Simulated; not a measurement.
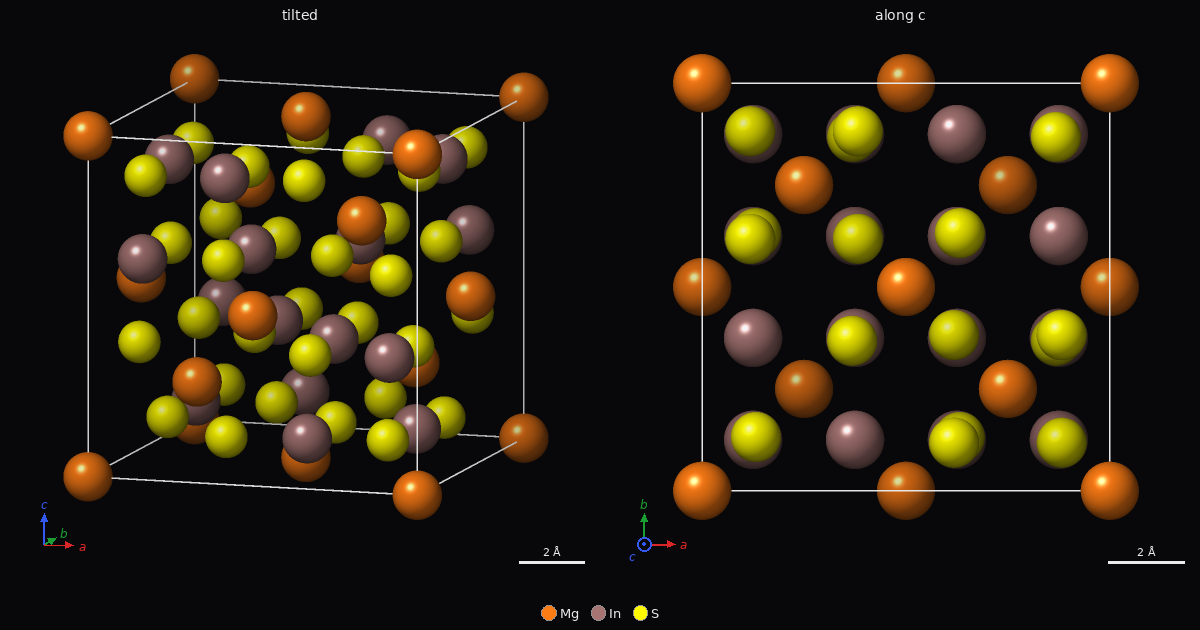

Spheres-only drawing of the structure, looking slightly off an axis and along the c axis. The conventional unit cell is drawn as a box.

MgIn2S4, spinel, space group Fd-3m (No. 227), a = 10.802 Å, b = 10.802 Å, c = 10.802 Å, α = 90.00°, β = 90.00°, γ = 90.00°. Origin of the cell: a structure listed in the Materials Project. Earlier steps of the study may have refined or changed the cell and positions. It went into a calculation with the program.

This one geometry was computed with an electronic-structure code (DFT, plane waves, PAW) at five levels of theory: PBE, PBE0, r2SCAN, HSE06 and PBE with spin-orbit coupling. It was relaxed beforehand with r2SCAN.

Q: Which level gives the highest pressure at this volume, and what does that say about its equilibrium volume?

A: Highest: PBE (1.8 GPa) and PBE with spin-orbit coupling (1.7 GPa), which points to the largest equilibrium volume. Lowest, with the smallest volume: PBE0 (-0.3 GPa), r2SCAN (0.0 GPa) and HSE06 (-0.2 GPa). Levels within 0.5 GPa of each other can't be told apart.

Q: How does the band gap change with the level of theory?

A: PBE with spin-orbit coupling: a gap of 1.82 eV, direct; PBE: a gap of 1.83 eV, direct; r2SCAN: a gap of 2.21 eV, direct; HSE06: a gap of 2.75 eV, direct; PBE0: a gap of 3.46 eV, direct.

Q: Collect the results in a table.

A:
| level | cutoff (eV) | k-mesh of the run's cell | gap (eV) | pressure (GPa) |
| --- | --- | --- | --- | --- |
| PBE | 420 | 4×4×4 | 1.83 | 1.8 |
| PBE0 | 420 | 2×2×2 | 3.46 | -0.3 |
| r2SCAN | 500 | 4×4×4 | 2.21 | 0.0 |
| HSE06 | 420 | 2×2×2 | 2.75 | -0.2 |
| PBE with spin-orbit coupling | 420 | 4×4×4 | 1.82 | 1.7 |

Gaps are taken on the k-mesh, the band path or extra points of each run.

Time and hardware: 5 timed runs behind this (inputs of 14 atoms) took 13 to 55 s of wall time each (median 21 s), on one NVIDIA H100 GPU, with 2 threads of AMD EPYC 7R13 (Zen 3). For example: r2SCAN single point, 15 s; PBE band structure, 21 s; HSE06 single point, 45 s; PBE0 single point, 55 s. This isn't a like-for-like benchmark. The hosts were shared, so the times are rough. The program was a development build.
